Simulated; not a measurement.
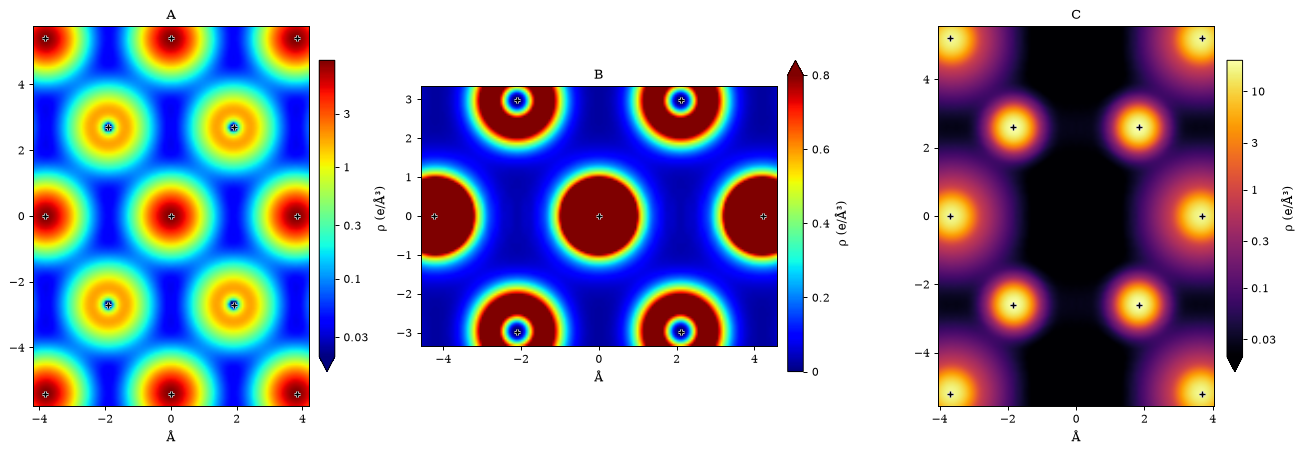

The valence charge density (pseudo) of 3 systems, each on a plane through atoms (crosses mark nuclei in the plane).

Computed with an electronic-structure code, Kohn-Sham DFT of a periodic cell, LDA, built-in PAW.

System 1: TlCl, the (101̄) plane of the conventional cell. Space group Pm-3m; computed pressure about −3 GPa in this cell.

```cif
data_structure
_symmetry_space_group_name_H-M 'P 1'
_symmetry_Int_Tables_number 1
_cell_length_a 3.8340
_cell_length_b 3.8340
_cell_length_c 3.8340
_cell_angle_alpha 90.000
_cell_angle_beta 90.000
_cell_angle_gamma 90.000
_cell_volume 56.36
loop_
_atom_site_label
_atom_site_type_symbol
_atom_site_fract_x
_atom_site_fract_y
_atom_site_fract_z
_atom_site_occupancy
Tl1 Tl 0.00000 0.00000 0.00000 1
Cl1 Cl 0.50000 0.50000 0.50000 1
```

System 2: CsAu, the (110) plane of the conventional cell. Space group Pm-3m; computed pressure about −2 GPa in this cell.

System 3: Na₂Te, the (110) plane of the conventional cell. Space group Fm-3m.

Match each panel to its system.

Answer. Panel A is system 1, TlCl: the plane holds Tl and Cl. Tl–Cl (3.32 Å): ρ is about 0.1 e/Å³ halfway. Panel B is system 2, CsAu: the plane holds Au and Cs. Cs–Au (3.66 Å): the density is about 0.08 e/Å³ at the midpoint. Panel C is system 3, Na₂Te: the plane holds Te and Na. Na–Te (3.19 Å): the density is about 0.14 e/Å³ at the midpoint, with its minimum of 0.08 e/Å³ about 1.2 Å from Na.

Wall-clock times: LDA single point (2 runs, 2 to 3 atoms), 1.5 to 2.3 s each; LDA band structure (2 atoms), 2.9 s. They ran on one thread of Intel Xeon at 2.3 GHz. Launch command: `dft run input.yaml --threads 1 --pin off --max-ram 3584MiB --backend cpu --events-out ev --progress --plain --runs-dir out`. Each time covers all that its run computed. The hosts were shared with other jobs. The program was a development build.
